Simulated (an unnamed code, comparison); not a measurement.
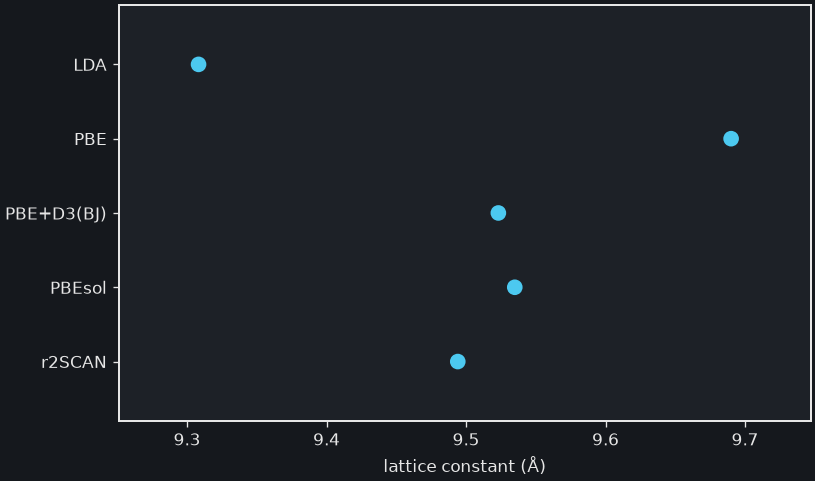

The plot gives the lattice constant a (P-62m, standard setting) of Na₂OsO₄ (hexagonal), space group P-62m (No. 189) by several levels of theory; the measured value is left out.

Calculation (unnamed code): density functional and related methods for the ideal system with static nuclei, beside a published experiment.

measurement temperature 300 K; measurement pressure 0.0001 GPa.

The measurement: synchrotron XRD, Rietveld refinement; powder from high-pressure synthesis.

Settings: LDA: 420 eV, k mesh 6×6×12, own relaxed cell; PBE: 420 eV, k mesh 6×6×12, own relaxed cell; PBE+D3(BJ): 420 eV, k mesh 6×6×12, own relaxed cell; PBEsol: 420 eV, k mesh 6×6×12, own relaxed cell; r2SCAN: 500 eV, k mesh 6×6×12, own relaxed cell.

### What does the experiment give, and which level comes nearest?

The measured value is 9.61333 Å. About equally near: PBE; PBEsol; PBE+D3(BJ). From nearest to farthest: PBE 9.690 (+0.8 %); PBEsol 9.535 (−0.8 %); PBE+D3(BJ) 9.523 (−0.9 %); r2SCAN 9.494 (−1.2 %); LDA 9.308 (−3.2 %) (values in Å). The measurement lies within the span of the levels: LDA falls short and PBE overshoots, the usual pattern of over- and underbinding.

Note: about the measurement and the calculation: same axis of the same P-62m phase, measured at 300 K against static nuclei.

Notes kept with the whole set of runs made for this paper; some concern runs or levels that aren't shown here:
- Cells, moduli and phonons were computed without spin-orbit coupling.

Wall-clock times with 21 atoms in the input, where recorded: PBE single point, 6 s; PBEsol cell relaxation, 2.8 min; PBE+D3(BJ) cell relaxation, 2.9 min; r2SCAN cell relaxation, 3.7 min; LDA cell relaxation, 3.8 min; PBE cell relaxation, 4.8 min. They ran on 4 threads of AMD EPYC 7R43 (Zen 3) or Intel Xeon 6975P-C (Granite Rapids). Each time covers all that its run computed. The hosts were shared with other jobs. The unnamed code was a development build.
